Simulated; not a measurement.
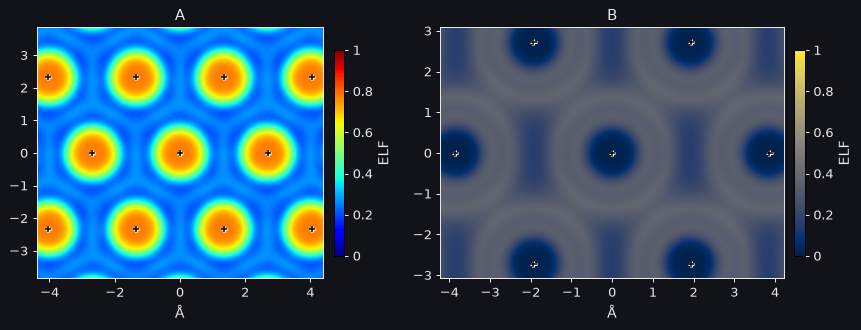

The ELF of 2 systems, each on a plane through atoms (crosses mark nuclei in the plane).

Method: Kohn-Sham DFT of a periodic cell, PBEsol, built-in PAW.

System 1: Sn, the (011̄) plane of the conventional cell. Space group Im-3m; a cell that goes back to a database of computed crystals (as listed there, or changed since), not necessarily the ambient phase; computed pressure about −4 GPa in this cell.

```xyz
2
Lattice="3.8636 0.0000 0.0000 0.0000 3.8636 0.0000 0.0000 0.0000 3.8636" Properties=species:S:1:pos:R:3 pbc="T T T"
Sn    0.0000    0.0000    0.0000
Sn    1.9318    1.9318    1.9318
```

System 2: Rh, the (001) plane of the conventional cell. Space group P6₃/mmc; a cell that goes back to a database of computed crystals (as listed there, or changed since), not necessarily the ambient phase; computed pressure about −4 GPa in this cell.

**Match each panel to its system.**

Panel A is system 2, Rh: the plane holds Rh. Rh–Rh (2.69 Å): the ELF is about 0.25 at the midpoint: no shared electron pair shows on this line. Panel B is system 1, Sn: the plane holds Sn. Sn–Sn (3.35 Å): the ELF is about 0.35 at the midpoint.

Timing: of two timed runs behind this (PBEsol single point), the shorter took 1.6 s of wall time and the longer 6.5 s, on 1 to 2 threads of Intel Xeon at 2.3 GHz or Intel Xeon at 2.5 GHz (Skylake/Cascade Lake). The hosts were shared, and the program was a development build.
